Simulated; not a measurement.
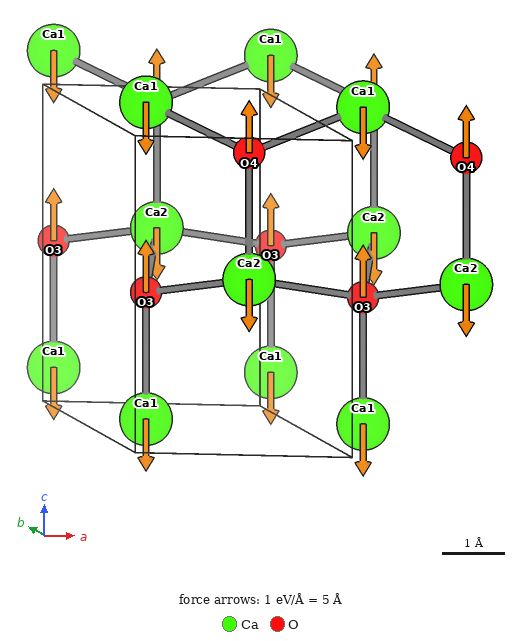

A changed version of a symmetric starting cell of CaO (made from another compound by putting Ca in place of Mg), with the computed forces as orange arrows. Besides, all lengths are scaled by −2.3 % (volume −6.6 %). The picture is a ball-and-stick view of the cell of the calculation, repeated 2 × 2 × 1 with one cell outlined, seen slightly off an axis.

Theory: DFT PBE, scalar-relativistic, plane waves, PAW. (plane-wave cutoff 420 eV; k-point mesh 9 × 9 × 4; occupations gaussian; smearing width 0.02 eV; no spin polarisation)

> Where do the forces point?

The atoms keep their fractional coordinates. No relaxation follows. The starting cell wasn't computed here and needn't be at equilibrium, so pressure and forces aren't due to the change alone. The pressure is 21.7 GPa (not all of it need come from the change, since the unchanged cell can be under pressure at this level too). The principal stresses (compression positive) are 17.7 GPa along c and 23.7 GPa across it. The largest forces, 0.18 eV/Å, act on Ca1, Ca2, O3 and O4; on O3 it points along +c. Some distances before and after: Ca–O 2.197 → 2.147 Å, Ca–O 2.174 → 2.124 Å. The space group stays P6_3mc (No. 186).

Run time: the PBE single point behind this (4 atoms in its input) needed 8.2 s on one thread (processor not recorded). Command: `dft run input.yaml --threads 1 --pin off --max-ram 1331MiB --backend cpu --events-out ev --progress --plain --runs-dir out`. The program was a development build.
